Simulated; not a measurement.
# Two runs on InGaP$_{2}$

System: InGaP$_{2}$ (12 atoms in the cell).
Method of run 1: DFT, PBE, dispersion d3bjatm, plane waves, PAW, no spin polarisation.

The structure derives from a Materials Project entry. Text and figures count atoms from 1; the logs count them from 0 in places.

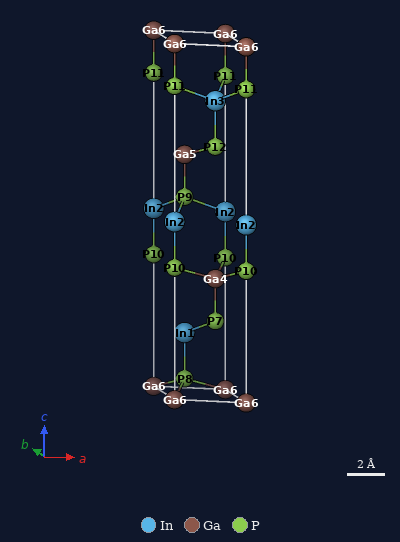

The input geometry (ball-and-stick view of the cell of the calculation, seen slightly off an axis; atoms are numbered from 1 in the order of the input). Near neighbours in the crystal (not all of them lie inside the picture): In has 4 P at 2.53 to 2.58 Å; Ga has 4 P at 2.38 to 2.45 Å; P has 1 Ga at 2.38 Å and 3 In at 2.53 Å; P has 3 Ga at 2.45 Å and 1 In at 2.58 Å.

## Input, run 1
```yaml
crystal:
  lattice:
    - [4.053336542, 0.0, 0.0]
    - [-2.026668271, 3.5102924155, 0.0]
    - [0.0, 0.0, 19.9359816156]
  atoms:
    - { symbol: In, position: [0.3333333333, 0.6666666667, 0.166141305] }
    - { symbol: In, position: [0.0, 0.0, 0.4994746383] }
    - { symbol: In, position: [0.6666666667, 0.3333333333, 0.8328079716] }
    - { symbol: Ga, position: [0.6666666667, 0.3333333333, 0.3331140022] }
    - { symbol: Ga, position: [0.3333333333, 0.6666666667, 0.6664473355] }
    - { symbol: Ga, position: [0.0, 0.0, 0.9997806689] }
    - { symbol: P, position: [0.6666666667, 0.3333333333, 0.2138424122] }
    - { symbol: P, position: [0.3333333333, 0.6666666667, 0.0369032806] }
    - { symbol: P, position: [0.3333333333, 0.6666666667, 0.5471757455] }
    - { symbol: P, position: [0.0, 0.0, 0.370236614] }
    - { symbol: P, position: [0.0, 0.0, 0.8805090789] }
    - { symbol: P, position: [0.6666666667, 0.3333333333, 0.7035699473] }
basis:
  ecutwfc: 420
kpoints:
  mp_grid: { grid: [12, 12, 2] }
hamiltonian:
  xc: pbe
  dispersion: d3bjatm
scf:
  occupations: { method: gaussian, width: 0.02 }
output:
  forces: true
  eigenvalues: true
  stress: true
```

Launched with:
```bash
dft run input.yaml --threads 1 --pin off --max-ram 2560MiB --backend cpu --events-out ev --progress --plain --runs-dir out
```

Hardware: 1 thread of Arm Neoverse V1, 24 GiB of memory available, shared host.

## Output, shortened to warnings, some set-up lines, iterations and results (run 1)
```
Basis set: ecut = 420 eV, 5539 PW (Γ), exchange–correlation on 60×60×270 points (8 copies of the dense FFT grid, shifted against one another)
Symmetry: 18 space group operations
k-points: 38 of 288 (time reversal used)
Initial density: superposition of atomic densities (neutral atoms: chi_scale 0, normalization atom), corrected by the library's trained network
[...]
SCF iter   1: F=—  HF=-32683.713822 eV  |F-HF|=—  |Δ(HF+E_count)|=         —  Δρ=1.66e-3  dr2=2.02e-2  ethr=1.77e-3  ⟨swp⟩=8.4  Hψ=11199  notcnv=0  defer=2
SCF iter   2: F=—  HF=-32683.703090 eV  |F-HF|=—  |Δ(HF+E_count)|=   1.07e-2  Δρ=8.90e-4  dr2=4.07e-3  ethr=1.87e-5  ⟨swp⟩=2.9  Hψ=5524  notcnv=0  defer=172
SCF iter   3: F=—  HF=-32683.702816 eV  |F-HF|=—  |Δ(HF+E_count)|=   2.74e-4  Δρ=4.49e-4  dr2=7.37e-4  ethr=3.76e-6  ⟨swp⟩=2.0  Hψ=4612  notcnv=0  defer=58
SCF iter   4: F=—  HF=-32683.702707 eV  |F-HF|=—  |Δ(HF+E_count)|=   1.09e-4  Δρ=1.79e-4  dr2=1.54e-4  ethr=6.83e-7  ⟨swp⟩=2.0  Hψ=4359  notcnv=0  defer=58
SCF iter   5: F=—  HF=-32683.702848 eV  |F-HF|=—  |Δ(HF+E_count)|=   1.41e-4  Δρ=5.80e-5  dr2=1.48e-5  ethr=1.43e-7  ⟨swp⟩=2.1  Hψ=3403  notcnv=0  defer=58
SCF iter   6: F=—  HF=-32683.702926 eV  |F-HF|=—  |Δ(HF+E_count)|=   7.88e-5  Δρ=1.56e-5  dr2=8.05e-7  ethr=1.37e-8  ⟨swp⟩=2.0  Hψ=4388  notcnv=0  defer=58
SCF iter   7: F=-32683.702928 eV  HF=-32683.702928 eV  |F-HF|=2.07e-8  |Δ(HF+E_count)|=   1.62e-6  Δρ=3.09e-6  dr2=3.50e-8  ethr=9.26e-11  ⟨swp⟩=9.1  Hψ=11801  notcnv=0
SCF 1 converged in 7 iterations: F = -32683.702928 eV  dr2 = 3.50e-8
SCF converged after 7 iterations
Free energy (F): -32683.702928 eV
Harris-Foulkes:  -32683.702928 eV  (|F-HF|=2.07e-8)
Internal energy: -32683.702928 eV  (E = F + TS)
E sigma→0 (E₀):  -32683.702928 eV
Fermi energy:    6.907314 eV
--- Per-component energies (eV) ---
  E_band       = -375.520522
  E_kinetic    = 1492.229503
  E_local      = -10998.076571  (includes V_loc(G=0)·N_el)
  E_nonlocal   = 2581.054448
  E_hartree    = 4789.074301
  E_xc         = -1218.257039
  E_vxc        = -831.551318  (∫ρ·V_xc dr)
  E_paw        = -21852.384828  (= ΣΔE_a)
  E_vpaw       = -2197.321889  (= ΣTr[D̂ρ^β])
  E_aug_tail   = -0.000235  (compensation charges beyond the density's cutoff)
  E_ewald      = -7473.907623
  E_disp       = -3.434885  (pairwise vdW)
  E_smearing   = -0.000000  (= −TS)
  E_closure    = -0.000000  (closes the sum)
  Σ components = -32683.702928   (vs F -32683.702928, Δ=0.00e0)
--- Forces (eV/Å), atoms counted from 1 ---
  atom   1  In     0.00000000    -0.00000000     0.00125406
  atom   2  In    -0.00000000    -0.00000000     0.00125406
  atom   3  In    -0.00000000    -0.00000000     0.00125406
  atom   4  Ga    -0.00000000    -0.00000000    -0.00132235
  atom   5  Ga    -0.00000000    -0.00000000    -0.00132235
  atom   6  Ga    -0.00000000    -0.00000000    -0.00132235
  atom   7  P     -0.00000000     0.00000000     0.00440118
  atom   8  P     -0.00000000     0.00000000    -0.00431223
  atom   9  P      0.00000000     0.00000000     0.00440118
  atom  10  P     -0.00000000     0.00000000    -0.00431223
  atom  11  P     -0.00000000     0.00000000     0.00440118
  atom  12  P      0.00000000     0.00000000    -0.00431223
  max |Σ_I F_I| component: 6.20e-5 eV/Å
--- Stress (GPa, compression-positive) ---
       -2.059879       0.000000      -0.000000
        0.000000      -2.059879       0.000000
       -0.000000       0.000000      -2.053861
  P = ⅓ Tr σ = -2.0579 GPa (-20.579 kbar)
```

Run 2 used a changed input.

## The two runs side by side

```csv
quantity,run 1,run 2
outcome,converged,converged
free energy per atom (eV),−2723.6419,−2723.3557
gap on the mesh (eV),0.53,0.53
pressure (GPa),−2.06,0.00
largest force (eV/Å),0.004,0.002
SCF iterations,7,7
irreducible k-points,38,38
plane waves at Γ,5539,5539
wall time (shared host),74 s,74 s
```

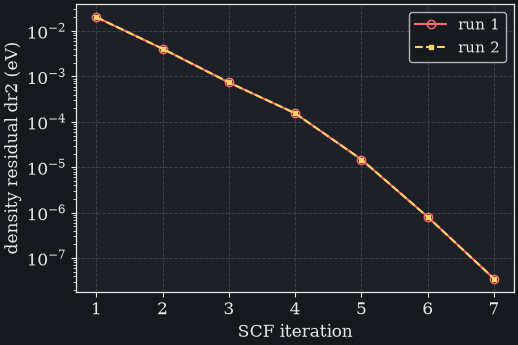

Convergence of the two runs: density residual dr2 against the SCF iteration. Run 1 takes 7 iterations in all, and run 2 takes 7.

What was changed in the input?

The change (lines with − go, lines with + come):
```diff
-  dispersion: d3bjatm
```

The total energies belong to different models, so their difference says nothing on which is more stable or more accurate. The pressure goes from −2.06 to 0.00 GPa. The dispersion correction adds attraction between all atoms, which pulls the cell inwards and lowers the pressure. The number of SCF iterations is the same.

## Output, shortened to warnings, some set-up lines, iterations and results (run 2)
```
Basis set: ecut = 420 eV, 5539 PW (Γ), exchange–correlation on 60×60×270 points (8 copies of the dense FFT grid, shifted against one another)
Symmetry: 18 space group operations
k-points: 38 of 288 (time reversal used)
Initial density: superposition of atomic densities (neutral atoms: chi_scale 0, normalization atom), corrected by the library's trained network
[...]
SCF iter   1: F=—  HF=-32680.278937 eV  |F-HF|=—  |Δ(HF+E_count)|=         —  Δρ=1.66e-3  dr2=2.02e-2  ethr=1.77e-3  ⟨swp⟩=8.4  Hψ=11199  notcnv=0  defer=2
SCF iter   2: F=—  HF=-32680.268205 eV  |F-HF|=—  |Δ(HF+E_count)|=   1.07e-2  Δρ=8.90e-4  dr2=4.07e-3  ethr=1.87e-5  ⟨swp⟩=2.9  Hψ=5524  notcnv=0  defer=172
SCF iter   3: F=—  HF=-32680.267931 eV  |F-HF|=—  |Δ(HF+E_count)|=   2.74e-4  Δρ=4.49e-4  dr2=7.37e-4  ethr=3.76e-6  ⟨swp⟩=2.0  Hψ=4612  notcnv=0  defer=58
SCF iter   4: F=—  HF=-32680.267821 eV  |F-HF|=—  |Δ(HF+E_count)|=   1.09e-4  Δρ=1.79e-4  dr2=1.54e-4  ethr=6.83e-7  ⟨swp⟩=2.0  Hψ=4359  notcnv=0  defer=58
SCF iter   5: F=—  HF=-32680.267962 eV  |F-HF|=—  |Δ(HF+E_count)|=   1.41e-4  Δρ=5.80e-5  dr2=1.48e-5  ethr=1.43e-7  ⟨swp⟩=2.1  Hψ=3403  notcnv=0  defer=58
SCF iter   6: F=—  HF=-32680.268041 eV  |F-HF|=—  |Δ(HF+E_count)|=   7.88e-5  Δρ=1.56e-5  dr2=8.05e-7  ethr=1.37e-8  ⟨swp⟩=2.0  Hψ=4388  notcnv=0  defer=58
SCF iter   7: F=-32680.268043 eV  HF=-32680.268043 eV  |F-HF|=2.07e-8  |Δ(HF+E_count)|=   1.62e-6  Δρ=3.09e-6  dr2=3.50e-8  ethr=9.26e-11  ⟨swp⟩=9.1  Hψ=11801  notcnv=0
SCF 1 converged in 7 iterations: F = -32680.268043 eV  dr2 = 3.50e-8
SCF converged after 7 iterations
Free energy (F): -32680.268043 eV
Harris-Foulkes:  -32680.268043 eV  (|F-HF|=2.07e-8)
Internal energy: -32680.268043 eV  (E = F + TS)
E sigma→0 (E₀):  -32680.268043 eV
Fermi energy:    6.907314 eV
--- Per-component energies (eV) ---
  E_band       = -375.520522
  E_kinetic    = 1492.229503
  E_local      = -10998.076571  (includes V_loc(G=0)·N_el)
  E_nonlocal   = 2581.054448
  E_hartree    = 4789.074301
  E_xc         = -1218.257039
  E_vxc        = -831.551318  (∫ρ·V_xc dr)
  E_paw        = -21852.384828  (= ΣΔE_a)
  E_vpaw       = -2197.321889  (= ΣTr[D̂ρ^β])
  E_aug_tail   = -0.000235  (compensation charges beyond the density's cutoff)
  E_ewald      = -7473.907623
  E_smearing   = -0.000000  (= −TS)
  E_closure    = -0.000000  (closes the sum)
  Σ components = -32680.268043   (vs F -32680.268043, Δ=0.00e0)
--- Forces (eV/Å), atoms counted from 1 ---
  atom   1  In     0.00000000    -0.00000000     0.00018493
  atom   2  In    -0.00000000    -0.00000000     0.00018493
  atom   3  In    -0.00000000    -0.00000000     0.00018493
  atom   4  Ga    -0.00000000    -0.00000000     0.00072735
  atom   5  Ga    -0.00000000    -0.00000000     0.00072735
  atom   6  Ga    -0.00000000    -0.00000000     0.00072735
  atom   7  P     -0.00000000     0.00000000    -0.00152605
  atom   8  P     -0.00000000     0.00000000     0.00063444
  atom   9  P      0.00000000     0.00000000    -0.00152605
  atom  10  P     -0.00000000     0.00000000     0.00063444
  atom  11  P     -0.00000000     0.00000000    -0.00152605
  atom  12  P      0.00000000     0.00000000     0.00063444
  max |Σ_I F_I| component: 6.20e-5 eV/Å
--- Stress (GPa, compression-positive) ---
        0.003989       0.000000      -0.000000
        0.000000       0.003989       0.000000
       -0.000000       0.000000       0.006449
  P = ⅓ Tr σ = 0.0048 GPa (0.048 kbar)
```
